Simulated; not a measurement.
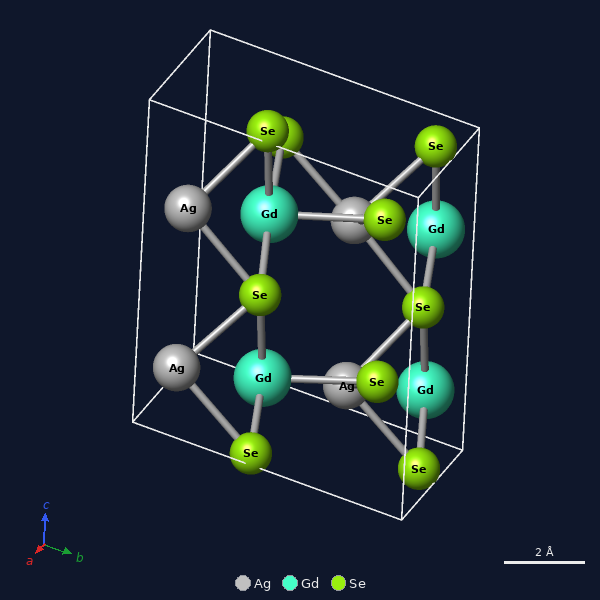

Crystal structure, ball-and-stick style, seen slightly off an axis. Thin lines show the supercell, with boundary atoms drawn in all their periodic places. The host is GdAgSe2, in a cell of 16 sites, and the cell is neutral.

What defect is present?

Answer. A selenium vacancy. Around the empty site lie three Ag and three Gd at about 2.9 Å.

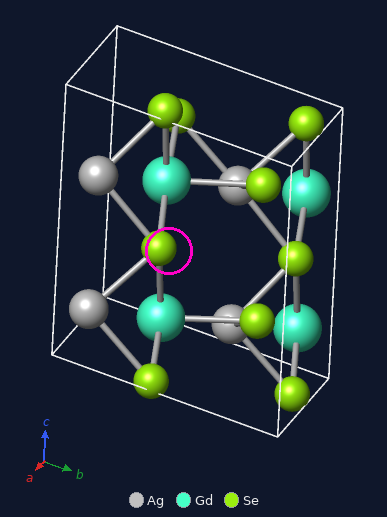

The same cell with a ring at the defect's site.

The atoms were relaxed in the host's cell with DFT PBEsol+U, scalar-relativistic, plane waves, PAW.

Cost: the PBEsol+U relaxation behind this took 37 s of wall time on 8 threads of Intel Xeon 6975P-C (Granite Rapids). Shared machine; development build.
